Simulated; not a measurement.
C

```xyz
8
Lattice="2.5927 0.0000 0.0000 0.0000 4.4908 0.0000 0.0000 0.0000 6.0084" Properties=species:S:1:pos:R:3 pbc="T T T"
C     0.0000    0.7485    0.0000
C     1.2964    2.9939    0.0000
C     1.2964    0.7485    3.0042
C     0.0000    2.9939    3.0042
C     1.2964    1.4969    0.0000
C     0.0000    3.7423    0.0000
C     0.0000    1.4969    3.0042
C     1.2964    3.7423    3.0042
```

Space group Fmmm; computed pressure about −38 GPa in this cell.

Method: DFT r2SCAN, scalar-relativistic, plane waves, PAW.

In a PAW calculation such maps are meaningful between the atoms, not at the nuclei.

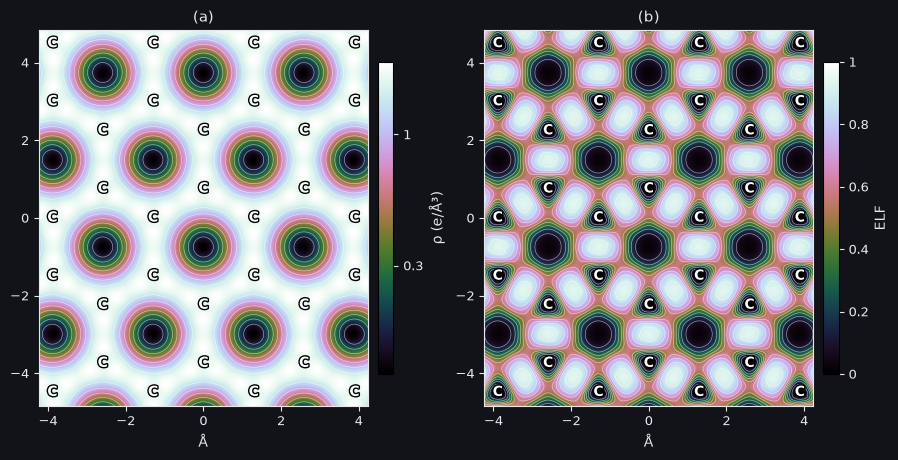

Figure 1. (a) valence charge density (pseudo); (b) electron localisation function on the (001) plane of the conventional cell.

> Interpret the plot.

- The section cuts through C sites.
- C–C (1.50 Å): ρ is about 1.8 e/Å³ halfway; the ELF peaks at about 0.95 between the atoms.
- Between the atoms the lowest density in this plane is 0.11 e/Å³.

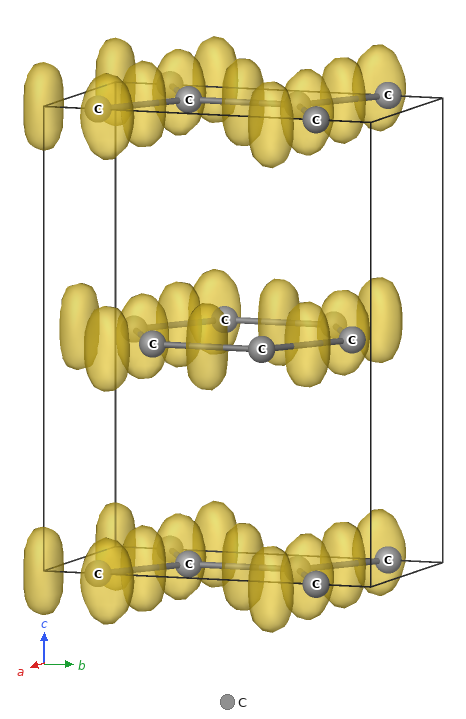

Figure 2. Isosurface of the electron localisation function at 0.85 (yellow), seen slightly off an axis. Only the valence region is drawn (cores and ρ < 0.01 e/Å³ removed). Sticks mark near contacts.

> Where are the electrons localised?

The surface consists of twelve regions between bonded C–C atoms, counted in one cell of 8 atoms. Regions shared between cells count once.

> Does the calculation make it a metal, or give it a gap?

It has no gap at the Fermi level at this level of theory.

Run time: a run of the r2SCAN single point behind this (2 atoms in its input) took 12 s of wall time on one thread of Arm Neoverse V2, with a peak memory of 0.41 GiB. Command: `dft run input.yaml --threads 1 --pin off --max-ram 2560MiB --backend cpu --events-out ev --progress --plain --runs-dir out`. The host was shared, and the program was a development build.
